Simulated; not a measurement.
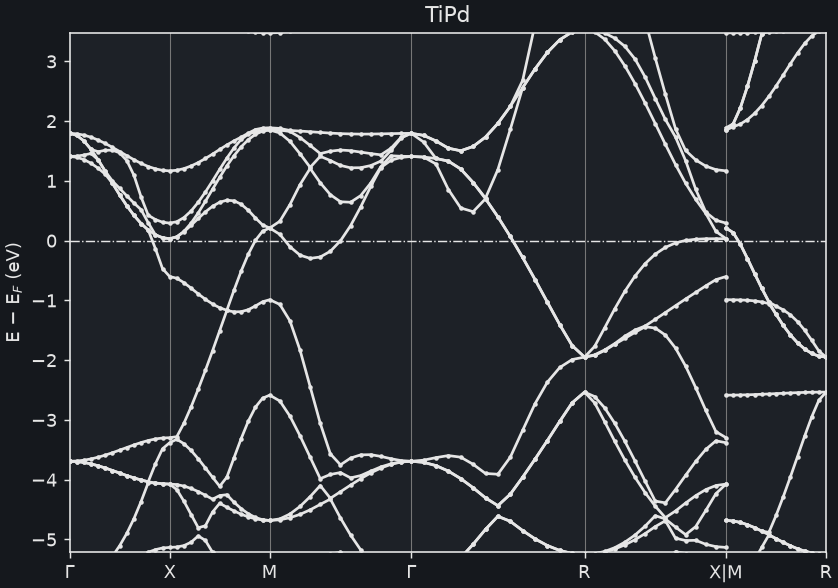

Band structure. Energies are counted from the Fermi level.

> What lattice type does the k path imply?

A simple cubic lattice: the path Γ–X–M–Γ–R–X|M–R runs through the special points of its Brillouin zone.

Input of the run:

```yaml
crystal:
  lattice:
    - [3.1370217585, 0.0, 0.0]
    - [0.0, 3.1370217585, 0.0]
    - [0.0, 0.0, 3.1370217585]
  atoms:
    - { symbol: Pd, position: [0.0, 0.0, 0.0] }
    - { symbol: Ti, position: [0.5, 0.5, 0.5] }
hamiltonian:
  xc: pbe
  pseudopotentials: { kind: paw }
  dispersion: d4
  hubbard:
    sites:
      - { species: Pd, l: d, u_eff: 2.0 }
      - { species: Ti, l: d, u_eff: 4.5 }
kpoints:
  mp_grid: { grid: [8, 8, 8] }
  band_path:
    path:
      - [[0.0, 0.0, 0.0], [0.0, 0.5, 0.0], [0.5, 0.5, 0.0], [0.0, 0.0, 0.0], [0.5, 0.5, 0.5], [0.0, 0.5, 0.0]]
      - [[0.5, 0.5, 0.0], [0.5, 0.5, 0.5]]
    npoints: 14
scf:
  occupations: { method: gaussian, width: 0.05 }
  n_extra_bands: 6
output:
  forces: true
  stress: true
  eigenvalues: true
  fatbands: true
```

System: CsCl-type TiPd, space group Pm-3m, 2 atoms in the cell, volume scaled by a factor 0.96.

Computed with an electronic-structure code: PBE with D4 dispersion, Pd d U = 2 eV, Ti d U = 4.5 eV, built-in PAW, no spin polarisation, no spin-orbit coupling, 8×8×8 k mesh, 420 eV cutoff, Gaussian smearing of 0.05 eV.

> Is there a gap at the Fermi level?

A metal: 2 bands cross the Fermi level along this path.

The cell is at 11 GPa in this functional.

Run time: a run of the PBE+D4+U band structure behind this (2 atoms in its input) needed 4.5 s of wall time on one thread of Intel Xeon at 2.3 GHz, with a peak memory of 0.34 GiB. Command: `dft run input.yaml --threads 1 --pin off --max-ram 3584MiB --backend cpu --events-out ev --progress --plain --runs-dir out`. The host was shared with other jobs. The program was a development build.
